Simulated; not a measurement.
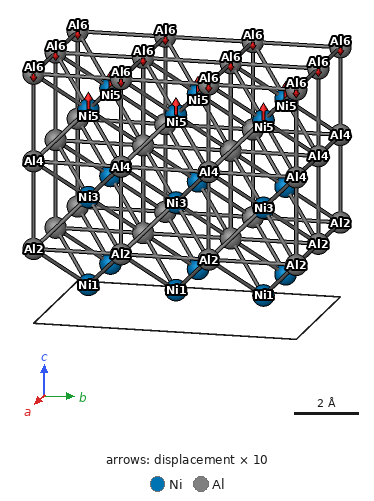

A constrained relaxation of a slab of composition AlNi (cut from the Pm-3m phase). The starting structure is drawn; red arrows show the displacements, 10 times their true length.

Style: ball-and-stick. Shown: the 2 × 3 repeat of the cell, outlined in the plane, without the vacuum, slightly off an axis.

Case: clean slab, lower half held. The slab is the (1 0 0) face of AlNi. 3 atoms are held fixed.

The calculation used DFT PBEsol, scalar-relativistic, plane waves, PAW.

Input
```yaml
crystal:
  lattice:
    - [2.862165552, 0.0, 0.0]
    - [0.0, 2.862165552, 0.0]
    - [0.0, 0.0, 24.15541388]
  atoms:
    - { symbol: Ni, position: [0.5, 0.5, 0.3518879884] }
    - { symbol: Al, position: [0.0, 0.0, 0.4111327931] }
    - { symbol: Ni, position: [0.5, 0.5, 0.4703775977] }
    - { symbol: Al, position: [0.0, 0.0, 0.5296224023] }
    - { symbol: Ni, position: [0.5, 0.5, 0.5888672069] }
    - { symbol: Al, position: [0.0, 0.0, 0.6481120116] }
basis:
  ecutwfc: 420
kpoints:
  mp_grid: { grid: [10, 10, 1] }
hamiltonian:
  xc: pbesol
scf:
  occupations: { method: gaussian, width: 0.1 }
output:
  forces: true
  eigenvalues: true
  write_density: true
  write_potential: true
  elf: true
  volumetric_format: npy
relax:
  adjacent_minimum: "off"
  f_tol: 0.03
  max_steps: 70
  constraints: [{ sites: [0, 1, 2] }]
efield:
  axis: 3
  dipole_correction: true
  ramp_width: 0.04
```

Run as
```bash
dft run input.yaml --threads 2 --pin off --max-ram 5120MiB --backend cpu --events-out ev --progress --plain --runs-dir out
```

**What happened in the run?**

The largest move is that of Ni5, 0.059 Å along the normal (+c). Largest moves by element: Ni 0.059 Å, Al 0.028 Å. The cell stays as it was. Near-neighbour distances that change, for instance: Ni5–Al6 2.479 → 2.429 Å, Al4–Ni5 2.479 → 2.512 Å, Al4–Al6 2.862 → 2.831 Å. The energy falls by 14.7 meV per cell of the calculation in 3 geometry steps. Largest force component left free by the constraints: 0.37 eV/Å at the start, 0.018 eV/Å at the end.

Timing: a run of the PBEsol relaxation behind this (6 atoms in its input) took 55 s of wall time on 2 threads of Arm Neoverse V2, with a peak memory of 0.47 GiB. The host was shared with other jobs. The program was a development build.
